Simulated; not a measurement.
**Single-point calculation, with input and output: Sn15O16 (charge −1) (part 1 of 2)**

Sn15O16 (defect cell, 31 atoms in the cell, total charge −1), computed with DFT, PBE, plane waves, PAW, spin-polarised.

The structure derives from a Materials Project entry. Some settings of this run were made unusual or wrong on purpose.

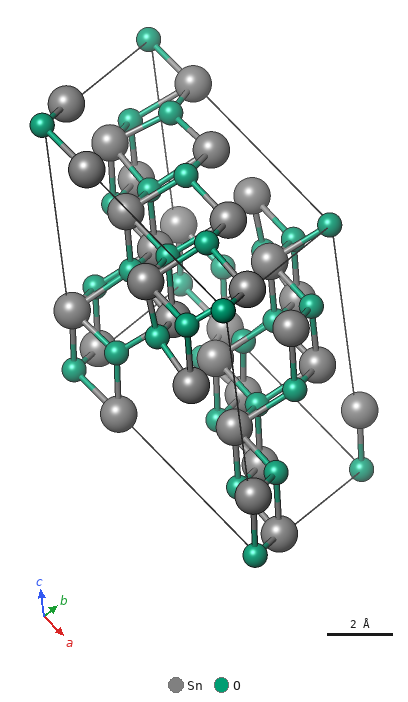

**Figure 1.** The input geometry (ball-and-stick view of the cell of the calculation, seen slightly off an axis).

## Outcome

| quantity | value |
| --- | --- |
| outcome | converged |
| electrons treated | 307 |
| free energy | −99432.6132 eV |
| Fermi energy | 8.117 eV |
| gap on the k-point mesh | 0.09 eV |
| net moment of the cell | 1.00 μB |
| integrated absolute moment | 1.10 μB |
| largest force (length of the vector) | 0.181 eV/Å |
| hardware | 4 threads of Intel Xeon @ 2.50GHz (Skylake/Cascade Lake), 189 GiB of memory available, shared host |
| wall time | 14 s (CPU time 46 s) |
| peak memory | 1 GiB |

The input was spoiled on purpose: one k-point for a small cell (`kpoints.mp_grid.grid`). One point cannot sample the zone of a small cell. The run converged all the same; its numbers are those of the faulty input and shouldn't be used. Warnings of the run: no lower state was ruled out.

## The input
```yaml
crystal:
  lattice:
    - [-7.7365256589, 0.0, -5.0662403107]
    - [7.7365256589, 0.0, -5.0662403107]
    - [0.0, -7.7365256589, 5.0662403107]
  atoms:
    - { symbol: Sn, position: [0.5091876427, 0.0091876427, 0.7423616895] }
    - { symbol: Sn, position: [0.5091876427, 0.5168259532, 0.25] }
    - { symbol: Sn, position: [0.0168259532, 0.0091876427, 0.25] }
    - { symbol: Sn, position: [0.2564242563, 0.2564242563, 0.75] }
    - { symbol: Sn, position: [0.7564242563, 0.7564242563, 0.75] }
    - { symbol: Sn, position: [0.7632581384, 0.2632581384, 0.25] }
    - { symbol: Sn, position: [0.0168259532, 0.5168259532, 0.7576383105] }
    - { symbol: Sn, position: [0.7303819038, 0.4860331022, -0.0056511984] }
    - { symbol: Sn, position: [0.9860331022, 0.7416843006, 0.5056511984] }
    - { symbol: Sn, position: [0.9860331022, 0.2303819038, -0.0056511984] }
    - { symbol: Sn, position: [0.4871663509, 0.743672047, 0.0065056961] }
    - { symbol: Sn, position: [0.7306606548, 0.9871663509, 0.4934943039] }
    - { symbol: Sn, position: [0.2416843006, 0.4860331022, 0.5056511984] }
    - { symbol: Sn, position: [0.243672047, 0.9871663509, 0.0065056961] }
    - { symbol: Sn, position: [0.4871663509, 0.2306606548, 0.4934943039] }
    - { symbol: O, position: [0.7500923556, 0.5011503925, 0.25] }
    - { symbol: O, position: [-0.0081296504, 0.7470676601, 0.7487679255] }
    - { symbol: O, position: [0.0011503925, 0.2500923556, 0.25] }
    - { symbol: O, position: [0.5254717481, 0.7521734263, 0.25], spin: 0.75 }
    - { symbol: O, position: [0.7482997346, -0.0068975759, 0.7512320745] }
    - { symbol: O, position: [0.2470676601, 0.4918703496, 0.7487679255] }
    - { symbol: O, position: [0.2521734263, 0.0254717481, 0.25], spin: 0.75 }
    - { symbol: O, position: [0.4931024241, 0.2482997346, 0.7512320745] }
    - { symbol: O, position: [0.7482997346, 0.7470676601, 0.5051973105] }
    - { symbol: O, position: [0.9918703495, 0.9931024241, 0.9948026895] }
    - { symbol: O, position: [0.0011503925, 0.5011503925, 0.5010580369] }
    - { symbol: O, position: [0.5254717481, 0.0254717481, 0.5232983218], spin: 0.75 }
    - { symbol: O, position: [0.7500923556, 0.2500923556, 0.9989419631] }
    - { symbol: O, position: [0.2521734263, 0.7521734263, 0.9767016782], spin: 0.75 }
    - { symbol: O, position: [0.2470676601, 0.2482997346, 0.5051973105] }
    - { symbol: O, position: [0.4931024241, 0.4918703495, 0.9948026895] }
  host:
    lattice:
      - [3.8682628294, 0.0, 0.0]
      - [0.0, 3.8682628294, 0.0]
      - [0.0, 0.0, 5.0662403107]
    atoms:
      - { symbol: Sn, position: [0.0, 0.5, 0.2287756745] }
      - { symbol: Sn, position: [0.5, 0.0, 0.7712243255] }
      - { symbol: O, position: [0.5, 0.5, 0.0] }
      - { symbol: O, position: [0.0, 0.0, 0.0] }
total_charge: -1
basis:
  ecutwfc: 420
  xc_grid: 2
kpoints:
  mp_grid: { grid: [1, 1, 1], shift: [0.0, 0.0, 0.0] }
hamiltonian:
  xc: pbe
scf:
  occupations: { method: gaussian, width: 0.02 }
  max_iter: 80
output:
  forces: true
  eigenvalues: true
magnetization:
  spin_polarized: true
```

Run as:
```bash
dft run input.yaml --threads 4 --pin off --max-ram 10240MiB --backend cpu --events-out ev --progress --plain --runs-dir out
```

## Log
```
Engine: dft, x86_64-unknown-linux-gnu
Pseudopotentials: kind: paw
Pseudopotential: Sn, paw, valence charge 14, recommended cutoff 420 eV (normal), Sn.paw
Pseudopotential: O, paw, valence charge 6, recommended cutoff 420 eV (normal), O.paw
Functional definition: PBE
  parameter kappa = 0.804
  parameter beta = 0.06672455060314922
  exchange = pbe_x(kappa = kappa, mu = beta*pi^2/3)
  correlation = pbe_c(beta = beta)
Crystal: 31 atoms, lattice volume = 606.468 Å³
Basis set: ecut = 420 eV, 11877 PW (Γ), exchange–correlation on 128×128×128 points (8 copies of the dense FFT grid, shifted against one another)
Bands: 186, of which v1, the nominal top of the filled ones, is band 154 counted from 1 (153 counted from 0)
Symmetry: 8 space group operations
Space group: I4mm (ITA 107), of the structure as read, at distance tolerance 8.5e-5 Å
Magnetic group: BNS 107.227 (UNI 887), of the structure as read, at distance tolerance 8.5e-5 Å
k-points: 1
Non-local potential: Sn, projectors of the file, l = 0: 2, l = 1: 2, l = 2: 2, l = 3: 2
Non-local potential: O, projectors of the file, l = 0: 2, l = 1: 2, l = 2: 1
PAW form: soft (Blöchl's): semilocal exchange-correlation on the pseudo side does not see the compensation charge
PAW one-centre angular grid: Sn, 590 points (default); XC on 64 Gauss nodes
PAW one-centre angular grid: O, 110 points (default); XC on 64 Gauss nodes
Initial density: superposition of atomic densities (chi_scale 0.1, normalization cell, long waves kept (reshape's long-wave potential 0.24 eV rms))
Starting moments: Σ|m| = 3 μB on 4 of 31 sites
Initial wavefunctions: pseudopotential atomic-orbital guess
Functional: x = pbe(κ = 0.804, μ = 0.2195149727645171), c = pbe(β = 0.06672455060314922)
SCF iter   1: F=—  HF=-99435.559324 eV  |F-HF|=—  |Δ(HF+E_count)|=         —  Δρ=2.74e-2 (↑2.74e-2 ↓2.63e-2)  dr2=1.51e1  dr2_m=1.17e0  M=1.000 μB ∫|m|=1.534 μB  β_m=0.30  ethr=3.10e-3  ⟨swp⟩=5.0  Hψ=1358  notcnv=0  defer=24
preconditioner: auto → Resta (q_TF=auto, 2.436 Å⁻¹)  ε∞=3.1  [insulator: Δε(μ)=0.107 eV  Ē_g=18.109 eV  σ=0.020 eV  W_gap=1.00  n_scr=138 (ndim 8)  ℏωp=26.4 eV  f_vac=0.039  D(μ)=0.04/eV (n_scr^D=0)  ε∞_Penn≈3.1]
spin=Collinear: Resta preconditioning applied to the charge; magnetization (m = ρ↑ − ρ↓) channel mixes plain (no charge-response kernel on spin).
SCF iter   2: F=—  HF=-99433.424096 eV  |F-HF|=—  |Δ(HF+E_count)|=    2.14e0  Δρ=1.82e-2 (↑1.82e-2 ↓1.81e-2)  dr2=6.16e0  dr2_m=6.71e-1  M=1.000 μB ∫|m|=1.428 μB  β_m=0.30  ethr=3.10e-3  ⟨swp⟩=2.0  Hψ=442  notcnv=0  defer=50
SCF iter   3: F=—  HF=-99432.383186 eV  |F-HF|=—  |Δ(HF+E_count)|=    1.04e0  Δρ=1.01e-2 (↑9.62e-3 ↓1.01e-2)  dr2=6.38e-1  dr2_m=3.88e-1  M=1.000 μB ∫|m|=1.347 μB  β_m=0.30  ethr=2.01e-3  ⟨swp⟩=3.0  Hψ=656  notcnv=0  defer=50
SCF iter   4: F=—  HF=-99432.456440 eV  |F-HF|=—  |Δ(HF+E_count)|=   7.33e-2  Δρ=6.98e-3 (↑6.98e-3 ↓6.85e-3)  dr2=1.34e-1  dr2_m=2.26e-1  M=1.000 μB ∫|m|=1.297 μB  β_m=0.30  ethr=2.08e-4  ⟨swp⟩=3.0  Hψ=747  notcnv=0  defer=50
SCF iter   5: F=—  HF=-99432.536545 eV  |F-HF|=—  |Δ(HF+E_count)|=   8.01e-2  Δρ=5.08e-3 (↑5.08e-3 ↓4.81e-3)  dr2=1.33e-2  dr2_m=1.33e-1  M=1.000 μB ∫|m|=1.259 μB  β_m=0.30  ethr=4.35e-5  ⟨swp⟩=2.0  Hψ=620  notcnv=0  defer=50
SCF iter   6: F=—  HF=-99432.569947 eV  |F-HF|=—  |Δ(HF+E_count)|=   3.34e-2  Δρ=3.82e-3 (↑3.78e-3 ↓3.82e-3)  dr2=3.87e-3  dr2_m=7.89e-2  M=0.999 μB ∫|m|=1.232 μB  β_m=0.30  ethr=4.33e-6  ⟨swp⟩=3.0  Hψ=644  notcnv=0  defer=50
SCF iter   7: F=—  HF=-99432.589047 eV  |F-HF|=—  |Δ(HF+E_count)|=   1.91e-2  Δρ=2.93e-3 (↑2.90e-3 ↓2.93e-3)  dr2=7.00e-4  dr2_m=4.71e-2  M=0.999 μB ∫|m|=1.211 μB  β_m=0.30  ethr=1.26e-6  ⟨swp⟩=2.0  Hψ=642  notcnv=0  defer=50
Mixer restart at iter 7: flushing history
spin-set hold released at iteration 7 (site moments contracting): the magnetisation degrees of freedom join the quasi-Newton model from the next iteration; the mixer history was flushed
SCF iter   8: F=—  HF=-99432.598494 eV  |F-HF|=—  |Δ(HF+E_count)|=   9.45e-3  Δρ=2.28e-3 (↑2.25e-3 ↓2.28e-3)  dr2=4.54e-4  dr2_m=2.83e-2  M=0.999 μB ∫|m|=1.196 μB  β_m=0.62  ethr=2.28e-7  ⟨swp⟩=2.0  Hψ=476  notcnv=0  defer=50
SCF iter   9: F=—  HF=-99432.612882 eV  |F-HF|=—  |Δ(HF+E_count)|=   1.44e-2  Δρ=2.08e-4 (↑2.08e-4 ↓1.24e-4)  dr2=1.26e-4  dr2_m=1.35e-4  M=0.998 μB ∫|m|=1.151 μB  β_m=0.72  ethr=1.48e-7  ⟨swp⟩=3.0  Hψ=772  notcnv=0  defer=50
SCF iter  10: F=—  HF=-99432.613046 eV  |F-HF|=—  |Δ(HF+E_count)|=   1.64e-4  Δρ=1.08e-4 (↑6.63e-5 ↓1.08e-4)  dr2=1.46e-4  dr2_m=1.16e-5  M=0.998 μB ∫|m|=1.147 μB  β_m=0.64  ethr=4.10e-8  ⟨swp⟩=2.0  Hψ=552  notcnv=0  defer=50
SCF iter  11: F=—  HF=-99432.613049 eV  |F-HF|=—  |Δ(HF+E_count)|=   3.06e-6  Δρ=3.66e-5 (↑3.66e-5 ↓2.35e-5)  dr2=8.19e-6  dr2_m=3.72e-6  M=0.998 μB ∫|m|=1.147 μB  β_m=0.77  ethr=4.10e-8  ⟨swp⟩=2.0  Hψ=473  notcnv=0  defer=50
SCF iter  12: F=—  HF=-99432.613176 eV  |F-HF|=—  |Δ(HF+E_count)|=   1.27e-4  Δρ=9.59e-6 (↑9.59e-6 ↓9.15e-6)  dr2=2.08e-6  dr2_m=6.19e-8  M=0.998 μB ∫|m|=1.146 μB  β_m=0.67  ethr=2.67e-9  ⟨swp⟩=2.5  Hψ=538  notcnv=0  defer=50
SCF iter  13: F=—  HF=-99432.613177 eV  |F-HF|=—  |Δ(HF+E_count)|=   3.13e-7  Δρ=2.84e-6 (↑2.14e-6 ↓2.84e-6)  dr2=2.32e-7  dr2_m=9.75e-9  M=0.998 μB ∫|m|=1.146 μB  β_m=0.83  ethr=6.79e-10  ⟨swp⟩=2.0  Hψ=468  notcnv=0  defer=50
SCF iter  14: F=—  HF=-99432.613177 eV  |F-HF|=—  |Δ(HF+E_count)|=   4.67e-7  Δρ=9.73e-7 (↑8.99e-7 ↓9.73e-7)  dr2=3.05e-8  dr2_m=6.06e-10  M=0.998 μB ∫|m|=1.146 μB  β_m=0.82  ethr=3.26e-11  ⟨swp⟩=12.0  Hψ=1659  notcnv=0
SCF iter  15: F=-99432.613177 eV  HF=-99432.613177 eV  |F-HF|=1.22e-8  |Δ(HF+E_count)|=   2.58e-8  Δρ=8.31e-7 (↑8.31e-7 ↓8.10e-7)  dr2=1.64e-8  dr2_m=1.76e-10  M=0.998 μB ∫|m|=1.146 μB  ethr=9.94e-12  ⟨swp⟩=5.0  Hψ=967  notcnv=0
SCF 1 converged in 15 iterations: F = -99432.613177 eV  dr2 = 1.64e-8
  greatest PAW one-centre occupation: 0.994 electrons in one spin orbital (limit 2), on the Sn atom at site 3 (counted from 0), in its partial waves of l = 2
```

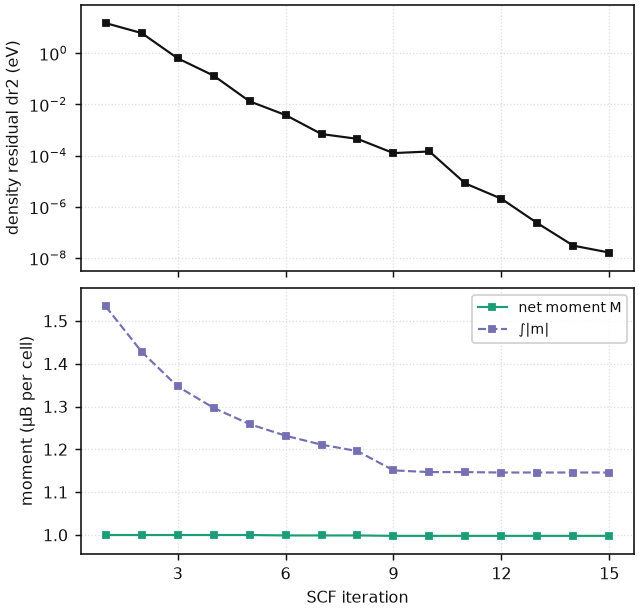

**Figure 2.** Convergence of the self-consistent field: density residual dr2 and magnetic moment against the SCF iteration. The residual falls almost steadily, with no more than small rises. The net moment stays at 1.0 μB per cell.

```
SCF converged after 15 iterations
Magnetization: 0.9982 μB (153.9991 up, 153.0009 down)
Absolute magnetization: 1.0955 μB (∫|ρ↑−ρ↓|, with the PAW one-centre terms)
Spin contamination: 0.0006 ħ² per cell (⟨S²⟩ above its minimum at these occupations)
```
